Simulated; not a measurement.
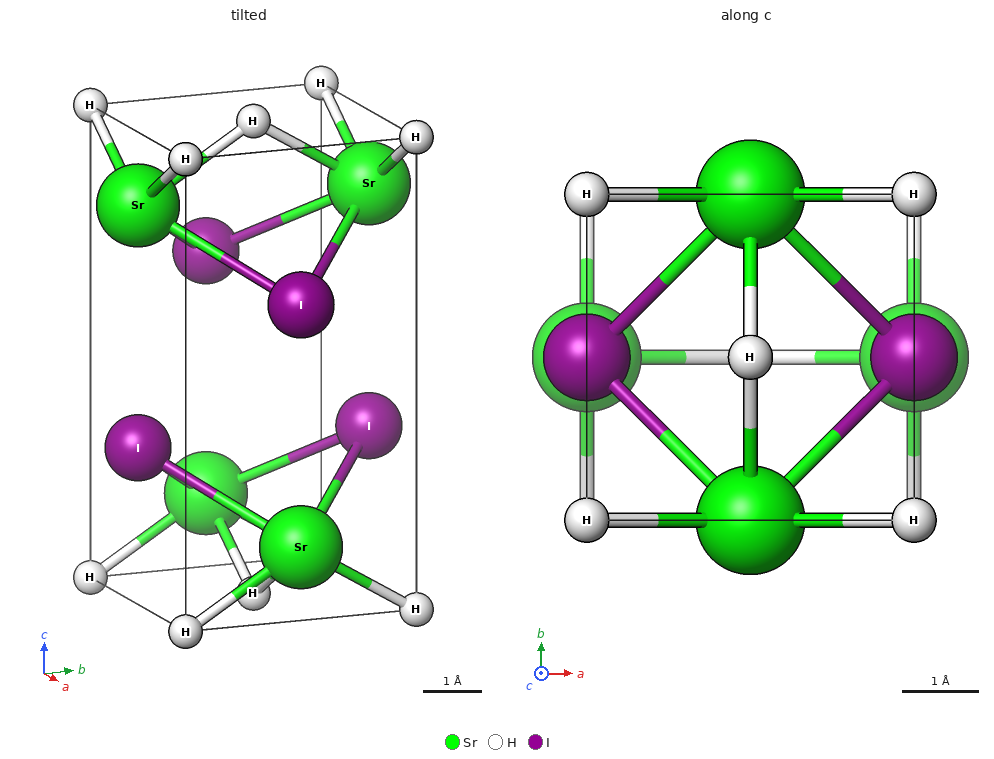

The image is a ball-and-stick drawing of a crystal, viewed slightly off an axis and along the c axis. Thin lines show the unit cell, with boundary atoms drawn in all their periodic places.

SrHI, a = 4.323 Å, b = 4.303 Å, c = 8.375 Å, α = 90.00°, β = 90.00°, γ = 90.00°. Strictly the space group is Pmmn (No. 59, within 0.01 Å). It is a distorted form of a primitive tetragonal structure, space group P4/nmm (No. 129) within 0.25 Å: PbFCl type. The structure comes from a structure based on an entry of the Crystallography Open Database. The cell was then strained or its atoms displaced on purpose. The program was used for an electronic-structure calculation on it.

This one geometry was computed with an electronic-structure code (DFT, plane waves, PAW) at three levels of theory: PBE, HSE06 and r2SCAN.

How does the band gap change with the level of theory?

Answer. PBE: a gap of 3.15 eV, indirect; r2SCAN: a gap of 3.70 eV, indirect; HSE06: a gap of 4.09 eV, indirect.

Collect the results in a table.

Answer.
| level | cutoff (eV) | k-mesh of the run's cell | gap (eV) | pressure (GPa) |
| --- | --- | --- | --- | --- |
| PBE | 420 | 6×6×4 | 3.15 | 0.8 |
| HSE06 | 420 | 4×4×2 | 4.09 | 0.5 |
| r2SCAN | 500 | 6×6×4 | 3.70 | 0.6 |

Gaps are taken on the k-mesh, the band path or extra points of each run.

Wall times with 6 atoms in the input: PBE single point, 5 s; r2SCAN single point, 11 s; HSE06 single point, 62 s. They ran on 4 threads of Arm Neoverse V1. Launch command: `dft run input.yaml --threads 4 --pin off --max-ram 4608MiB --backend cpu --events-out ev --progress --plain --runs-dir out`. Each time covers all that its run computed. The hosts were shared, and the program was a development build.
